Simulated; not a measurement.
# NiO: what the fields show

Input file:

```
crystal:
  lattice:
    - [-0.4532164904, 1.8910067358, 1.8910067358]
    - [1.8910067358, -0.4532164904, 1.8910067358]
    - [1.8910067358, 1.8910067358, -0.4532164904]
  atoms:
    - { symbol: Ni, position: [0.0, 0.0, 0.0], spin: 1.61 }
    - { symbol: O, position: [0.5, 0.5, 0.5], spin: 0.33 }
basis:
  ecutwfc: 420
kpoints:
  mp_grid: { grid: [22, 22, 22] }
hamiltonian:
  xc: pbe
scf:
  occupations: { method: gaussian, width: 0.15 }
output:
  forces: true
  stress: true
  eigenvalues: true
  populations: true
  write_density: true
  write_potential: true
  elf: true
  volumetric_format: npy
magnetization:
  spin_polarized: true
```

Launched as:

```sh
dft run input.yaml --threads 1 --pin off --max-ram 2560MiB --backend cpu --events-out ev --progress --plain --runs-dir out
```

Below, planes, directions and counts refer to the conventional cell (a = 3.32 Å, b = 3.32 Å, c = 5.77 Å, α = 90.00°, β = 90.00°, γ = 120.00°).

Space group R-3m; spin-polarised.

Computed with DFT PBE, scalar-relativistic, plane waves, PAW.

The density is the valence pseudo-density of a PAW calculation; it isn't the true density close to the nuclei.

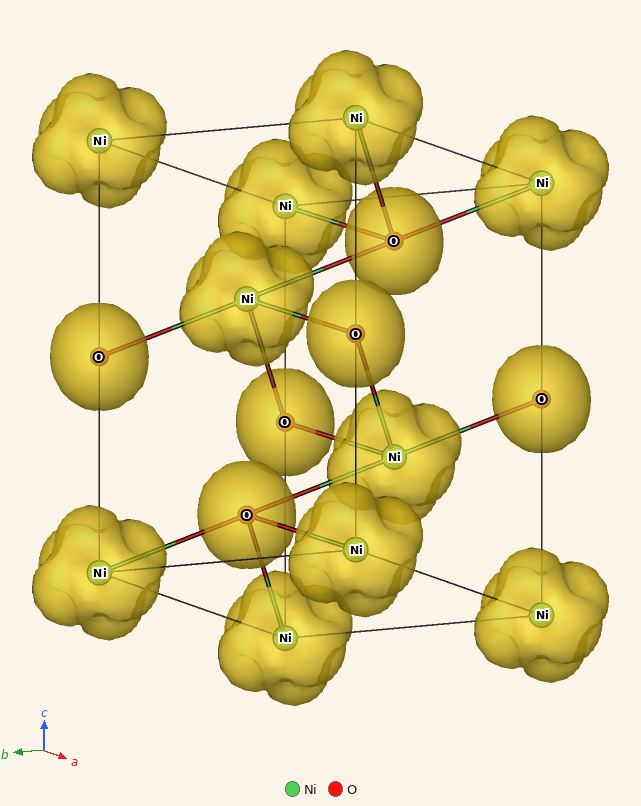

Figure 1. Isosurface of the spin density at +0.08 e/Å³ (yellow), seen at an oblique angle. Sticks mark near contacts.

Q: Where is the spin, and how is it ordered?

A: The largest spin moments sit on Ni: +1.3 μB (×3) in one cell of 6 atoms, with smaller moments on O (up to +0.30 μB): parallel main moments, as they must be, since the calculation's own cell holds one magnetic site. The cell of the calculation (2 atoms) carries 1.6 μB of net spin moment.

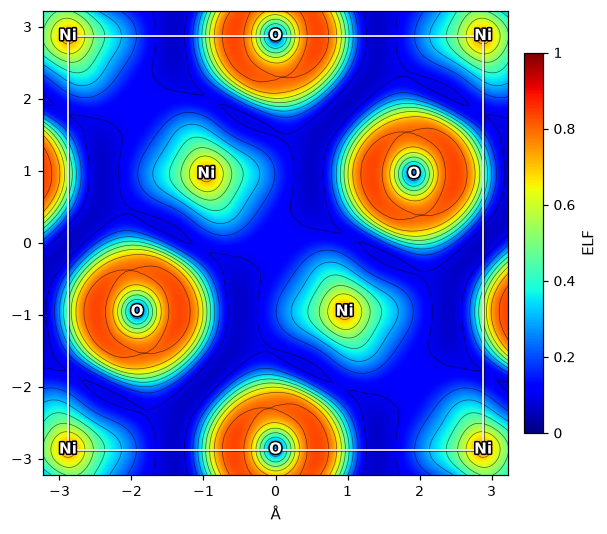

Figure 2. Electron localisation function on the (110) plane of the conventional cell.

Q: Describe what can be read from this map.

A:
- The section cuts through Ni and O sites.
- Ni–O (2.14 Å): the ELF peaks at about 0.80 in the valence shell of O, 0.6 Å from its nucleus, and is about 0.15 at the midpoint; no shared electron pair shows on this line.
- The features right at Ni lie inside the PAW spheres, where the map follows smoothed inner orbitals and isn't to be read closely.

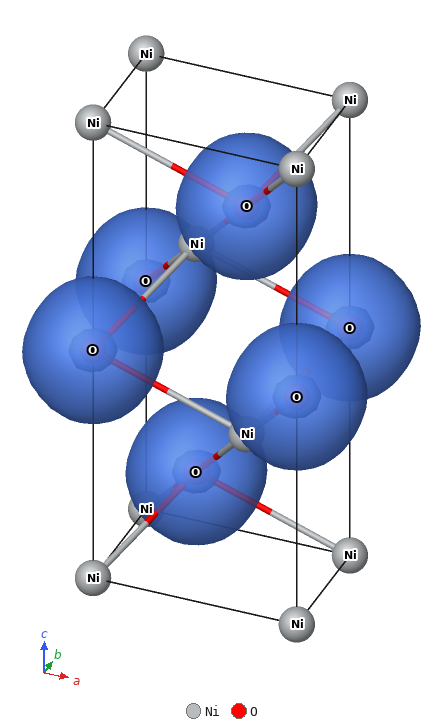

Figure 3. Isosurface of the electron localisation function at 0.6 (blue), seen slightly off an axis. Core shells and regions of very low density are left out. Sticks mark near contacts.

Q: Describe the localisation domains.

A: The surface consists of three regions wrapped around O (the valence shell of each), counted in one cell of 6 atoms. Any copies at cell faces, edges or corners count once.

Q: Does the calculation give a band gap?

A: It has no gap at the Fermi level in this calculation; for some compounds with open d or f shells that is a failure of the functional, or of the magnetic order tried, and not a property.

Time and hardware: the PBE single point behind this (2 atoms in its input) took 3.8 min (wall time) on one thread of Intel Xeon at 2.5 GHz (Skylake/Cascade Lake), with a peak memory of 0.79 GiB. The host was shared, and the program was a development build.
